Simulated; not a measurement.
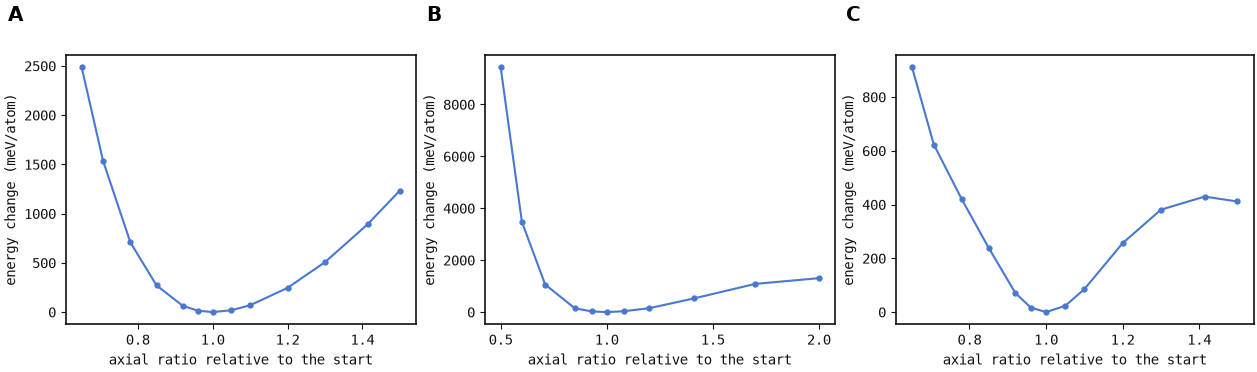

Each panel shows the energy change against relative axial ratio for one of these solids: Mo, Im-3m (No. 229), 15.5 Å³/atom, path tetragonal; Ta, Im-3m (No. 229), 18.0 Å³/atom, path trigonal; TiC, Fm-3m (No. 225), 10.1 Å³/atom, path tetragonal.

Method: deformation of a crystal at fixed volume, lengths along the axis scaled against those across it, fractional coordinates fixed, by plane-wave density functional theory with PAW datasets, free energies less that of the undisturbed cell, pressure positive in compression; scalar-relativistic. Level: PBE, no spin polarisation.

Which panel belongs to which solid?

Answer. A is TiC (energy change from 0 meV/atom to 2485 meV/atom); B is Ta (energy change from 0 meV/atom to 9428 meV/atom); C is Mo (energy change from 0 meV/atom to 910 meV/atom).

For Mo, limits of the calculation: reference crystal is not relaxed.

For Ta, limits of the calculation: atoms far too close at some points of the scan; reference crystal is not relaxed.

For TiC, limits of the calculation: atoms far too close at some points of the scan; reference crystal is not relaxed.

Cost: 37 of the runs behind this (PBE single point) needed 2.1 to 12 s of wall time each (median 7.1 s), on one thread of various AMD EPYC and Intel Xeon processors. Launch command: `dft run input.yaml --threads 1 --pin off --max-ram 2560MiB --backend cpu --events-out ev --progress --plain --runs-dir out`. The hosts were shared, so the times are rough. The program was a development build.
